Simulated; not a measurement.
**Single-point calculation, with input and output: PtTe₂**

System: PtTe₂ (slab, 6 atoms in the cell).
Method: DFT PBE+D3(BJ), scalar-relativistic, plane waves, PAW, PAW set soft_1, no spin polarisation.

The structure derives from an entry of the Crystallography Open Database. Figures and captions count atoms from 1; the log counts them from 0 in places.

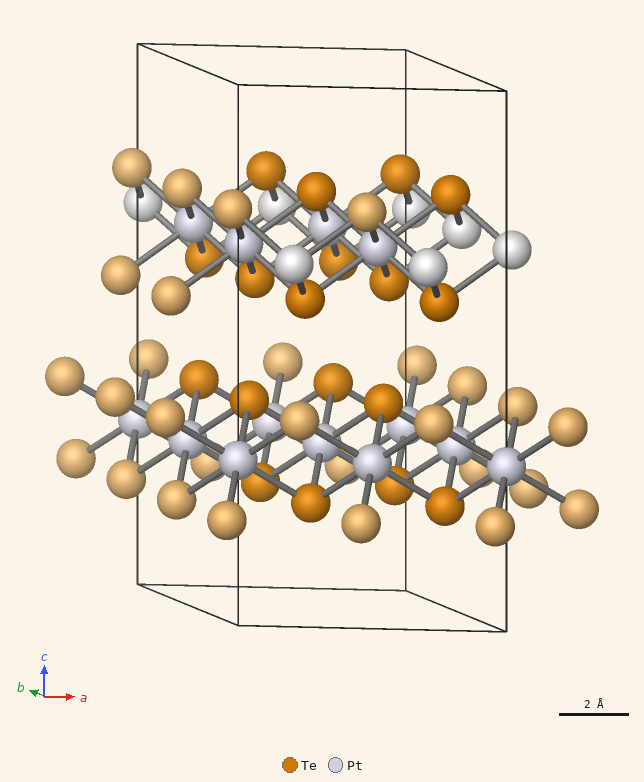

Fig. 1: The input geometry (ball-and-stick view of the 2 × 2 repeat of the cell, with the vacuum cut short, seen slightly off an axis; neighbours outside the cell are drawn fainter).

## Input
```yaml
crystal:
  lattice:
    - [3.9734935795, 0.0, 0.0]
    - [-1.9867467898, 3.4411463816, 0.0]
    - [0.0, 0.0, 23.1334678595]
  atoms:
    - { symbol: Te, position: [0.6666666667, 0.3333333333, 0.1945233645] }
    - { symbol: Pt, position: [0.0, 0.0, 0.2554034268] }
    - { symbol: Te, position: [0.3333333333, 0.6666666667, 0.3162834891] }
    - { symbol: Te, position: [0.5, 1.0, 0.4645535203] }
    - { symbol: Pt, position: [1.1666666667, 1.3333333333, 0.5254335826] }
    - { symbol: Te, position: [0.8333333333, 0.6666666667, 0.5863136449] }
basis:
  ecutwfc: 420
kpoints:
  mp_grid: { grid: [9, 9, 1] }
hamiltonian:
  xc: pbe
  pseudopotentials: { kind: paw, paw: { folder: soft_1 } }
  dispersion: d3bj
scf:
  occupations: { method: gaussian, width: 0.05 }
output:
  forces: true
  eigenvalues: true
  write_density: true
  write_potential: true
  elf: true
  volumetric_format: npy
efield:
  axis: 3
  dipole_correction: true
  ramp_width: 0.04
```

Launch command:
```bash
dft run input.yaml --threads 2 --pin off --max-ram 6144MiB --backend cpu --events-out ev --progress --plain --runs-dir out
```

## Log
```
Engine: dft, aarch64-unknown-linux-gnu
Pseudopotentials: kind: paw
Pseudopotential: Te, paw, valence charge 16, recommended cutoff 420 eV (normal), [file]
Pseudopotential: Pt, paw, valence charge 18, recommended cutoff 420 eV (normal), [file]
Functional definition: PBE
  parameter kappa = 0.804
  parameter beta = 0.06672455060314922
  exchange = pbe_x(kappa = kappa, mu = beta*pi^2/3)
  correlation = pbe_c(beta = beta)
Crystal: 6 atoms, lattice volume = 316.313 Å³
Basis set: ecut = 420 eV, 6269 PW (Γ), exchange–correlation on 54×54×320 points (8 copies of the dense FFT grid, shifted against one another)
Bands: 60, of which v1, the nominal top of the filled ones, is band 50 counted from 1 (49 counted from 0)
Symmetry: 2 space group operations
Space group: Cm (ITA 8), of the structure as read, at distance tolerance 6.8e-5 Å
k-points: 25 of 81 (time reversal used)
Non-local potential: Te, projectors of the file, l = 0: 2, l = 1: 2, l = 2: 2, l = 3: 1
Non-local potential: Pt, projectors of the file, l = 0: 3, l = 1: 2, l = 2: 2, l = 3: 1
PAW form: soft (Blöchl's): semilocal exchange-correlation on the pseudo side does not see the compensation charge
PAW one-centre angular grid: Te, 590 points (default); XC on 64 Gauss nodes
PAW one-centre angular grid: Pt, 590 points (default); XC on 64 Gauss nodes
Initial density: superposition of atomic densities (neutral atoms: chi_scale 0, normalization atom)
Initial wavefunctions: pseudopotential atomic-orbital guess
Functional: x = pbe(κ = 0.804, μ = 0.2195149727645171), c = pbe(β = 0.06672455060314922)
SCF iter   1: F=—  HF=-52975.027715 eV  |F-HF|=—  |Δ(HF+E_count)|=         —  Δρ=3.96e-2  dr2=4.60e0  ethr=3.10e-3  p=0.000 e·Å  D=8.20e-7 V/Å  ΔV_dip=-0.00 eV  dr2_dipole=5.69e-5  V_vac-E_F(+/−)=4.44/4.44 eV  ⟨swp⟩=11.0  Hψ=6833  notcnv=0  defer=11
efield: sawtooth ramp at fractional position 0.8704 (placed from the atoms, in the widest stretch of the axis that holds none; the zero of the levels goes with the place), width 0.0400; the density the first Hamiltonian is built on has a dipole p = 0.000 e·Å; the dipole correction subtracts the counter field D = 8.20e-7 V/Å, which shifts the + side's vacuum level by -0.00 eV against the − side's; the planar-averaged density in the ramp window peaks in size at 6.2e-6 e/Å³
preconditioner: auto → Resta (q_TF=auto, 2.252 Å⁻¹)  ε∞=3.7  [insulator: Δε(μ)=0.419 eV  Ē_g=8.430 eV  σ=0.050 eV  W_gap=1.00  n_scr=70 (ndim 8)  ℏωp=13.8 eV  f_vac=0.466  D(μ)=0.00/eV (n_scr^D=0)  ε∞_Penn≈3.7  vacuum switching on, ρ_ref=5.2e-3 e/Å³]
SCF iter   2: F=—  HF=-52974.429540 eV  |F-HF|=—  |Δ(HF+E_count)|=   5.98e-1  Δρ=1.60e-2  dr2=1.60e0  ethr=3.10e-3  p=0.002 e·Å  D=1.15e-3 V/Å  ΔV_dip=-0.03 eV  dr2_dipole=6.17e-4  V_vac-E_F(+/−)=4.73/4.76 eV  ⟨swp⟩=3.0  Hψ=3167  notcnv=0  defer=126
preconditioner: auto → LDOS  [metal: Δε(μ)=0.009 eV  Ē_g=8.689 eV  σ=0.050 eV  W_gap=0.10  n_scr=70 (ndim 8)  ℏωp=13.8 eV  f_vac=0.468  D(μ)=4.31/eV (n_scr^D=10)  β→1.0]
SCF iter   3: F=—  HF=-52974.176341 eV  |F-HF|=—  |Δ(HF+E_count)|=   2.53e-1  Δρ=5.05e-3  dr2=8.87e-2  ethr=1.60e-3  p=0.001 e·Å  D=4.03e-4 V/Å  ΔV_dip=-0.01 eV  dr2_dipole=7.07e-7  V_vac-E_F(+/−)=4.48/4.49 eV  ⟨swp⟩=2.6  Hψ=1886  notcnv=0  defer=121
SCF iter   4: F=—  HF=-52974.173835 eV  |F-HF|=—  |Δ(HF+E_count)|=   2.51e-3  Δρ=1.23e-3  dr2=8.21e-3  ethr=8.87e-5  p=0.002 e·Å  D=1.05e-3 V/Å  ΔV_dip=-0.02 eV  dr2_dipole=3.40e-5  V_vac-E_F(+/−)=4.30/4.32 eV  ⟨swp⟩=3.1  Hψ=2947  notcnv=0  defer=113
SCF iter   5: F=—  HF=-52974.172349 eV  |F-HF|=—  |Δ(HF+E_count)|=   1.49e-3  Δρ=4.38e-4  dr2=2.31e-3  ethr=8.21e-6  p=0.001 e·Å  D=4.05e-4 V/Å  ΔV_dip=-0.01 eV  dr2_dipole=2.42e-5  V_vac-E_F(+/−)=4.27/4.28 eV  ⟨swp⟩=2.0  Hψ=2563  notcnv=0  defer=113
SCF iter   6: F=—  HF=-52974.172342 eV  |F-HF|=—  |Δ(HF+E_count)|=   6.82e-6  Δρ=1.69e-4  dr2=3.28e-4  ethr=2.31e-6  p=0.001 e·Å  D=8.11e-4 V/Å  ΔV_dip=-0.02 eV  dr2_dipole=4.05e-6  V_vac-E_F(+/−)=4.28/4.30 eV  ⟨swp⟩=2.0  Hψ=1701  notcnv=0  defer=113
SCF iter   7: F=—  HF=-52974.172335 eV  |F-HF|=—  |Δ(HF+E_count)|=   7.03e-6  Δρ=4.92e-5  dr2=1.52e-5  ethr=3.28e-7  p=0.001 e·Å  D=7.01e-4 V/Å  ΔV_dip=-0.02 eV  dr2_dipole=6.62e-8  V_vac-E_F(+/−)=4.27/4.29 eV  ⟨swp⟩=2.4  Hψ=2254  notcnv=0  defer=113
SCF iter   8: F=—  HF=-52974.172389 eV  |F-HF|=—  |Δ(HF+E_count)|=   5.40e-5  Δρ=1.90e-5  dr2=2.19e-6  ethr=1.52e-8  p=0.001 e·Å  D=7.12e-4 V/Å  ΔV_dip=-0.02 eV  dr2_dipole=4.99e-9  V_vac-E_F(+/−)=4.27/4.29 eV  ⟨swp⟩=3.0  Hψ=2951  notcnv=0  defer=113
SCF iter   9: F=—  HF=-52974.172390 eV  |F-HF|=—  |Δ(HF+E_count)|=   1.22e-6  Δρ=4.46e-6  dr2=1.56e-7  ethr=2.19e-9  p=0.001 e·Å  D=7.06e-4 V/Å  ΔV_dip=-0.02 eV  dr2_dipole=2.57e-8  V_vac-E_F(+/−)=4.27/4.29 eV  ⟨swp⟩=2.0  Hψ=1920  notcnv=0  defer=113
SCF iter  10: F=-52974.172390 eV  HF=-52974.172390 eV  |F-HF|=1.58e-8  |Δ(HF+E_count)|=   2.65e-8  Δρ=1.67e-6  dr2=2.71e-8  ethr=1.00e-10  p=0.001 e·Å  D=7.12e-4 V/Å  ΔV_dip=-0.02 eV  dr2_dipole=6.15e-9  V_vac-E_F(+/−)=4.27/4.29 eV  ⟨swp⟩=20.3  Hψ=12259  notcnv=0
SCF 1 converged in 10 iterations: F = -52974.172390 eV  dr2 = 2.71e-8
  greatest PAW one-centre occupation: 1.000 electrons in one spin orbital (limit 2), on the Pt atom at site 1 (counted from 0), in its partial waves of l = 0
```

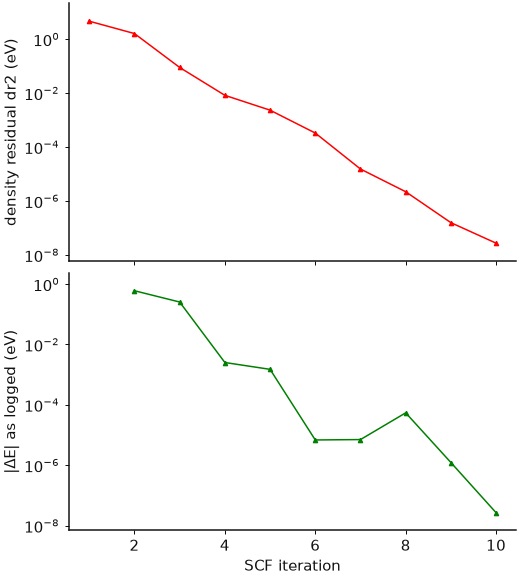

Fig. 2: Convergence of the self-consistent field: density residual dr2 and size of the energy change against the SCF iteration. The residual falls at every step.

```
WARN: The output density's exchange-correlation potential varies sharply where the density is thin. Do not read a vacuum level from v_tot or v_xc, or from such a field of the output density. On a cell that repeats whose density bears no net charge and no dipole along the vacuum's axis use v_es (v_loc + v_h of the components); under efield.dipole_correction with no amplitude use v_es + v_field, which holds any external_charges[].barrier, or the levels of the report's work_function block, which leave it out; under a non-zero efield.amplitude the vacuum is tilted and has no level; on a cell that repeats and bears such a dipole with no correction it is tilted too, and efield.dipole_correction with no amplitude gives each side of its ramp a level where efield: is served; in a cell that repeats whose density bears a net charge (total_charge, or a fill off its count) it is curved and has none; of a slab under crystal.periodic whose density bears no net charge use v_es, which has a level on each side, short of where the two are joined; of another it falls or rises all the way out and has none; of a slab beside external_charges read slab_vacuum_level instead, which it has where they leave it neutral. The grid or the basis barely resolves most such structure, and the values can differ between equally converged runs; as a rule a tighter scf.convergence.dr2_threshold does not remove it. Where the density itself ripples (under the LDA too) a higher basis.ecutwfc lessens it. The files hold the spikes' plane waves up to the density's cutoff. Files: v_tot_of_output_density and the like, and their columns of v_z.tsv (output.write_potential); v_xc_of_output_density and the like, and their columns of v_comp_z.tsv (output.write_potential_components). Measured: with its Gaussian average of σ = 0.25 Å subtracted twice, the exchange-correlation potential is over 0.1 eV at 170 of the grid points where the equally averaged density (valence and model cores) is under 1e-3 e/Å³, and 0.238 eV at the most among them, at an averaged density of 6.4e-8 e/Å³. The input density's (outcome.potential() and, of a run that writes arrays, v_tot and v_xc) is over 0.1 eV, so measured, at 12 points of its own thin density, 0.122 eV at the most. See output.write_potential in the manual, Limitations
SCF converged after 10 iterations
Free energy (F): -52974.172390 eV
Harris-Foulkes:  -52974.172390 eV  (|F-HF|=1.58e-8)
Internal energy: -52974.171586 eV  (E = F + TS)
E sigma→0 (E₀):  -52974.171988 eV
Entropy (-TS):   -0.000804 eV (-0.134 meV/atom)
Fermi energy:    4.097817 eV
Dipole field:    D = 0.000628 V/Å  (p = 0.001098 e·Å, saw-weighted, corrected)
Work function:   Φ+ = 4.2734 eV   Φ− = 4.2879 eV
Levels:          The Fermi level and band energies are counted from a zero that moves with the ramp; work functions are not
--- Per-component energies (eV) ---
  E_band       = -2352.877643
  E_kinetic    = 1883.290784
  E_local      = -75806.022990  (includes V_loc(G=0)·N_el)
  E_nonlocal   = 668.867733
  E_hartree    = 37035.271469
  E_xc         = -955.065175
  E_vxc        = -951.099612  (∫ρ·V_xc dr)
  E_paw        = -37652.253210  (= ΣΔE_a)
  E_vpaw       = -2218.470334  (= ΣTr[D̂ρ^β])
  E_aug_tail   = 0.002516  (compensation charges beyond the density's cutoff)
  E_efield     = 0.000000  (sawtooth field / dipole correction)
  E_vefield    = 0.000001  (∫n·V_field dr)
  E_ewald      = 21854.188258
  E_disp       = -2.450971  (pairwise vdW)
  E_smearing   = -0.000804  (= −TS)
  E_closure    = 0.000000  (closes the sum)
  Σ components = -52974.172390   (vs F -52974.172390, Δ=0.00e0)
--- Forces (eV/Å), atoms counted from 1 ---
  atom   1  Te     0.00000000    -0.07039713    -0.01755764
  atom   2  Pt    -0.00000000     0.06076013     0.08656188
  atom   3  Te     0.00000000    -0.15342580    -0.06688620
  atom   4  Te    -0.00000000     0.15635586     0.05261927
  atom   5  Pt     0.00000000    -0.03589644    -0.06631114
  atom   6  Te    -0.00000000     0.04260494     0.01155788
  max |Σ_I F_I| component: 1.59e-5 eV/Å
--- Band table (eV; the first three rows and the last of 25) ---
  k-point 0: bands = ["-95.2246", "-95.2195", "-49.3876", "-49.3821", "-49.3791", "-49.3741", "-49.3453", "-49.3395", "-33.3012", "-33.2966", "-33.2909", "-33.2864", "-33.2838", "-33.2766", "-33.2739", "-33.2693", "-33.2685", "-33.2608", "-33.2547", "-33.2537", "-33.2449", "-33.2438", "-33.2239", "-33.2209", "-33.2126", "-33.2107", "-33.2095", "-33.1989", "-9.3423", "-9.2257", "-7.4750", "-7.2139", "-1.8778", "-1.4486", "-1.4438", "-1.4360", "-1.4313", "-1.3243", "0.2758", "0.2794", "0.2833", "0.2862", "1.3448", "1.8147", "2.4677", "3.6116", "3.6266", "3.6612", "3.7216", "3.8193", "5.9562", "5.9887", "6.0400", "6.0888", "7.5105", "7.6803", "7.9368", "8.2490", "8.5150", "9.3840"]
  k-point 1: bands = ["-95.2245", "-95.2195", "-49.3880", "-49.3822", "-49.3792", "-49.3745", "-49.3453", "-49.3395", "-33.3008", "-33.2966", "-33.2910", "-33.2859", "-33.2838", "-33.2764", "-33.2738", "-33.2693", "-33.2684", "-33.2607", "-33.2546", "-33.2532", "-33.2444", "-33.2437", "-33.2240", "-33.2209", "-33.2126", "-33.2104", "-33.2097", "-33.1986", "-9.2074", "-9.0898", "-7.4563", "-7.2113", "-1.7872", "-1.4834", "-1.4666", "-1.3812", "-1.3714", "-1.1975", "0.1536", "0.1625", "0.2167", "0.2288", "1.2156", "1.5421", "2.5778", "3.1683", "3.2681", "3.5030", "3.6126", "4.0216", "5.1099", "5.2788", "5.7476", "5.9181", "7.8183", "7.9937", "8.4941", "8.6911", "8.8822", "9.3020"]
  k-point 2: bands = ["-95.2245", "-95.2195", "-49.3891", "-49.3825", "-49.3795", "-49.3756", "-49.3452", "-49.3395", "-33.2999", "-33.2966", "-33.2910", "-33.2847", "-33.2839", "-33.2760", "-33.2734", "-33.2692", "-33.2681", "-33.2606", "-33.2545", "-33.2520", "-33.2437", "-33.2432", "-33.2244", "-33.2209", "-33.2125", "-33.2102", "-33.2098", "-33.1978", "-8.8260", "-8.7063", "-7.4147", "-7.2128", "-1.7191", "-1.4939", "-1.3015", "-1.2344", "-1.2195", "-0.9402", "-0.3613", "-0.3266", "0.1346", "0.1512", "0.8569", "1.0144", "2.3018", "2.6562", "2.9928", "3.0527", "3.1732", "3.5336", "4.2601", "4.9093", "5.5243", "5.7521", "7.6656", "7.9775", "8.3521", "8.4917", "9.5767", "9.7550"]
  k-point 24: bands = ["-95.2245", "-95.2195", "-49.3890", "-49.3851", "-49.3821", "-49.3754", "-49.3451", "-49.3393", "-33.3009", "-33.2937", "-33.2887", "-33.2856", "-33.2836", "-33.2768", "-33.2726", "-33.2701", "-33.2678", "-33.2587", "-33.2528", "-33.2519", "-33.2439", "-33.2406", "-33.2239", "-33.2219", "-33.2135", "-33.2096", "-33.2084", "-33.1969", "-8.0265", "-7.8851", "-7.3784", "-7.2329", "-1.7675", "-1.6993", "-1.5092", "-1.3109", "-0.9506", "-0.8784", "-0.5204", "-0.3081", "-0.3025", "-0.1588", "0.7348", "0.7561", "1.4313", "1.5530", "1.5913", "1.9417", "2.6970", "3.0631", "4.1547", "4.5935", "5.0823", "5.5783", "7.9923", "8.2620", "8.7786", "9.3392", "9.9184", "10.5314"]
```

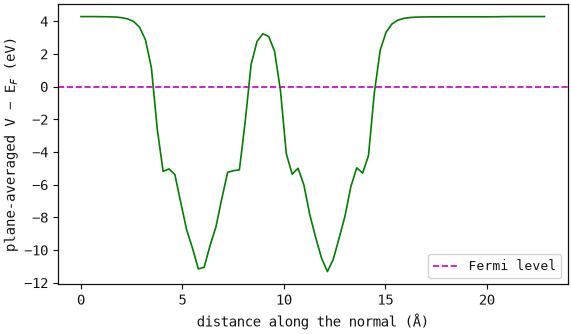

Fig. 3: Plane average of the electrostatic potential energy of an electron across the cell, from the Fermi level. The vacuum level lies 4.27 eV above the Fermi level.

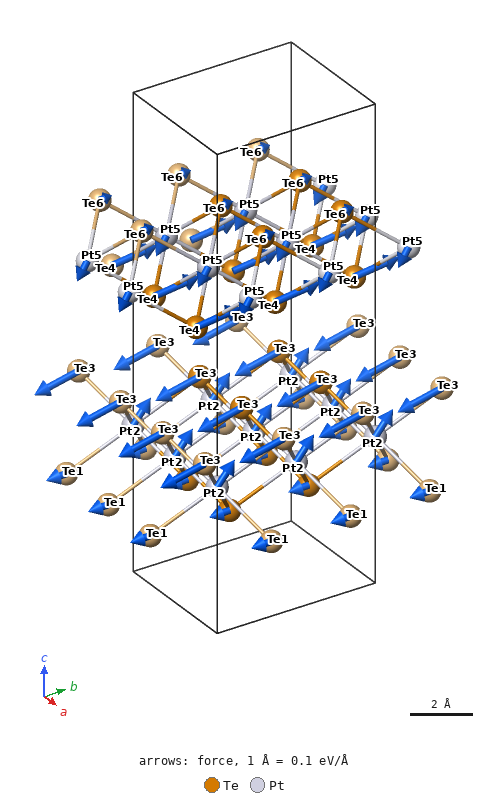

Fig. 4: Forces on the atoms as blue arrows (ball-and-stick view of the 2 × 2 repeat of the cell, with the vacuum cut short, seen slightly off an axis; neighbours outside the cell are drawn fainter; atoms are numbered from 1 in the order of the input). The largest act on Te3 (0.17 eV/Å); Te4 (0.16 eV/Å); Pt2 (0.11 eV/Å); Pt5 (0.08 eV/Å), among others. The geometry is not a stationary point of this energy.

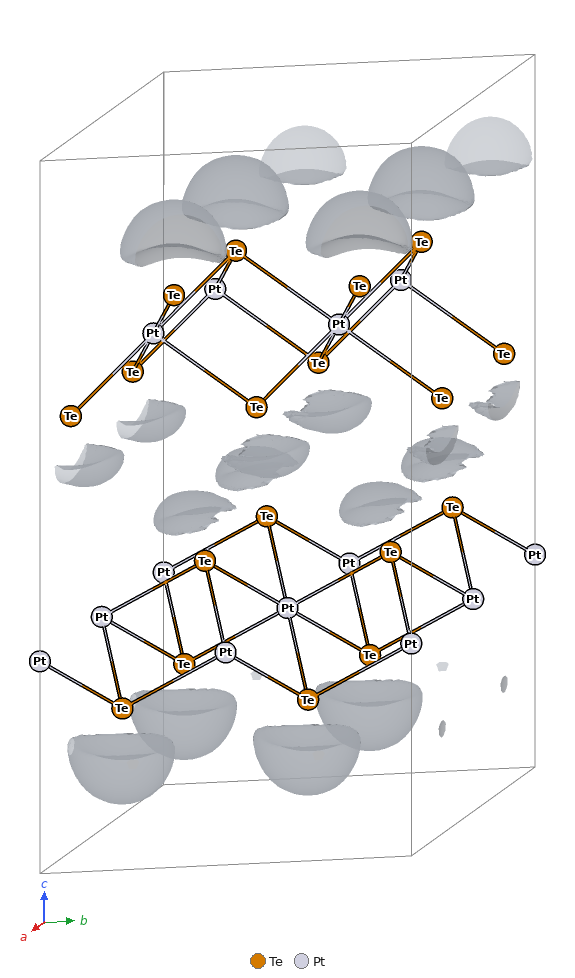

Fig. 5: Isosurface of the ELF at 0.7 (grey), seen slightly off an axis. Core shells and regions of very low density are left out. Sticks mark near contacts. Counts are for one cell; the picture repeats the cell along the surface. Profiles from the grid: Te–Pt (2.69 Å): the ELF is about 0.55 at the midpoint. Core electrons are frozen (PAW), so the fields are smoothed inside the atomic spheres.

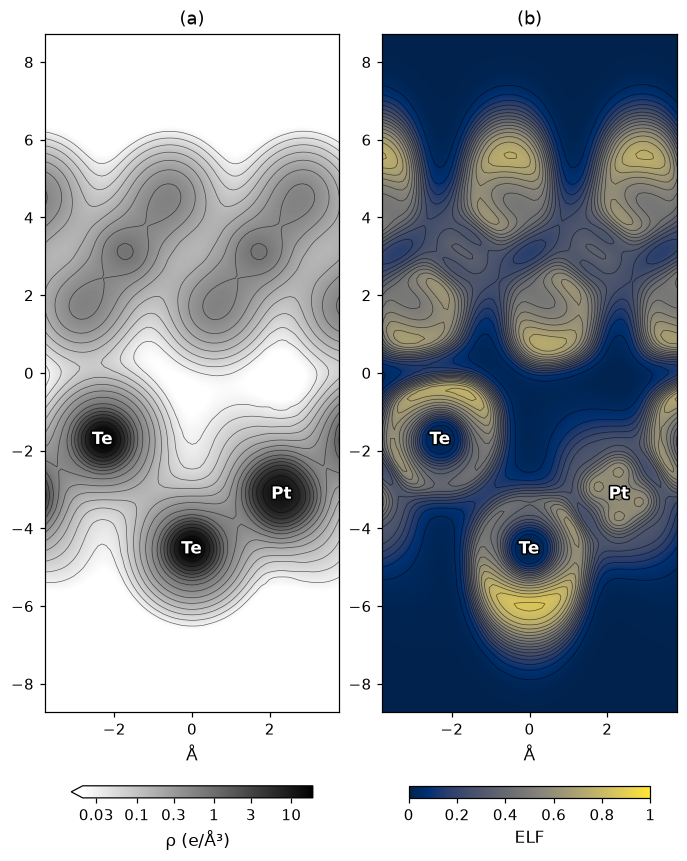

Fig. 6: (a) valence pseudo-density; (b) ELF on the (110) plane of the calculation cell, a cut from vacuum to vacuum. Te–Pt (2.69 Å): ρ is about 0.49 e/Å³ halfway; the ELF is about 0.55 at the midpoint. The density dies away to nearly zero in the vacuum. The strong features right at Pt lie inside the PAW spheres (semicore, d or f shells) and say nothing about bonding.

## Results in brief

- outcome: converged
- electrons treated: 100
- free energy: −52974.1724 eV
- work function, top face: 4.27 eV
- work function, bottom face: 4.29 eV
- Fermi energy: 4.098 eV
- gap on the k-point mesh: 0.12 eV
- work function (upper face): 4.27 eV
- largest force (length of the vector): 0.167 eV/Å
- hardware: 2 threads of Arm Neoverse N1, 98 GiB of memory available, shared host
- wall time: 55 s (CPU time 1.8 min)
- peak memory: 0.72 GiB

## Remarks

The program warns: the exchange-correlation potential is rough where the density is thin. Spin–orbit coupling is left out, which matters for Pt.
